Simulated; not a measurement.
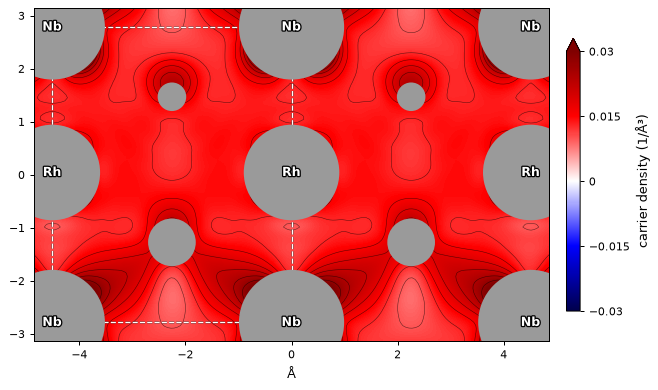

*NbRh. Where the hole sits when 0.25 electron is taken from the 4-atom cell of the calculation (uniform compensating background, atoms fixed); the change of density for each carrier, counted positive where the carrier is: a map on the (011) plane of the conventional cell, with grey discs over the atomic cores. Cores are masked to 1.0 Å (Nb) and 0.9 Å (Rh).*

Space group Pmma; not relaxed (largest force 0.7 eV/Å); the calculation finds a residual pressure of about 10 GPa at this fixed cell.

Method: DFT PBE, scalar-relativistic, plane waves, PAW.

Core electrons are frozen (PAW), so the fields are smoothed inside the atomic spheres.

```
Nb Rh
1.0
     4.51000    0.00000    0.00000
     0.00000    2.81300    0.00000
     0.00000    0.00000    4.80800
Nb Rh
2 2
Direct
  0.25000 0.00000 0.18200
  0.75000 0.00000 0.81800
  0.25000 0.50000 0.67200
  0.75000 0.50000 0.32800
```

> Describe the change of density.

The hole is spread through the whole cell, and no element is preferred much beyond its share of the volume, though the map shows lobes and thin regions outside the cores. Over the whole cell, outside the cores, it is densest at the edge of the masked core of Nb. The counter-flow of charge adds up to under 0.1 e for each carrier. These are shares of the net change, screening included; the states that take the carrier can be more concentrated. This is very heavy doping, far beyond the dilute limit.

Time and hardware: of two timed runs behind this (inputs of 4 atoms), the shorter needed 64 s of wall time and the longer 72 s, on one thread of Arm Neoverse N1. Launch command: `dft run input.yaml --threads 1 --pin off --max-ram 2560MiB --backend cpu --events-out ev --progress --plain --runs-dir out`. The hosts were shared with other jobs. The program was a development build.
